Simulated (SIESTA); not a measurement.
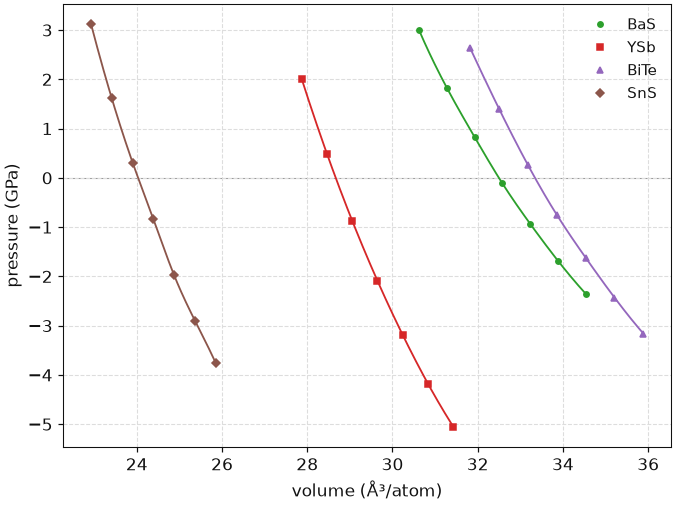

Plotted: pressure against volume, with one curve for each compound, for BaS, BiTe, SnS and YSb (all in space group Fm-3m (No. 225)).

Computed with SIESTA 5.4.2: DFT in numerical atomic orbitals with pseudopotentials, no spin polarisation; energies at scaled volumes of the given cell, shape and fractions fixed, counted from the fit's minimum, third-order Birch-Murnaghan fit. Level: PBEsol.

- occupations: Fermi–Dirac
- smearing width: 0.05 eV
- potentials: PseudoDojo 0.4 standard, converted to PSML, two zetas on semicore shells

Settings that differ: BaS: k mesh 7×7×7; YSb: k mesh 8×8×8; BiTe: k mesh 7×7×7; SnS: k mesh 8×8×8.

**Order the curves by fitted equilibrium volume, smallest first.**

SnS 24.023, YSb 28.657, BaS 32.495, BiTe 33.281 Å³/atom.

**Order the curves by fitted bulk modulus, smallest first.**

BaS 44.2, BiTe 52.2, SnS 60.3, YSb 66.8 GPa.

**For BaS: what does the pressure do across the range?**

It falls from 3.00 GPa at volume 30.62 Å³/atom to −2.35 GPa at 34.53 Å³/atom, and changes sign near 32.50 Å³/atom.

Keep in mind: mulliken charges of long orbitals; spin-orbit coupling left out, heavy elements (BiTe).

Timing: 4 timed runs behind this (PBEsol equation of state; inputs of 2 atoms) needed 2.9 to 6.2 min of wall time each, on one thread of various Arm Neoverse and Intel Xeon processors. The hosts were shared with other jobs, which can slow a run.
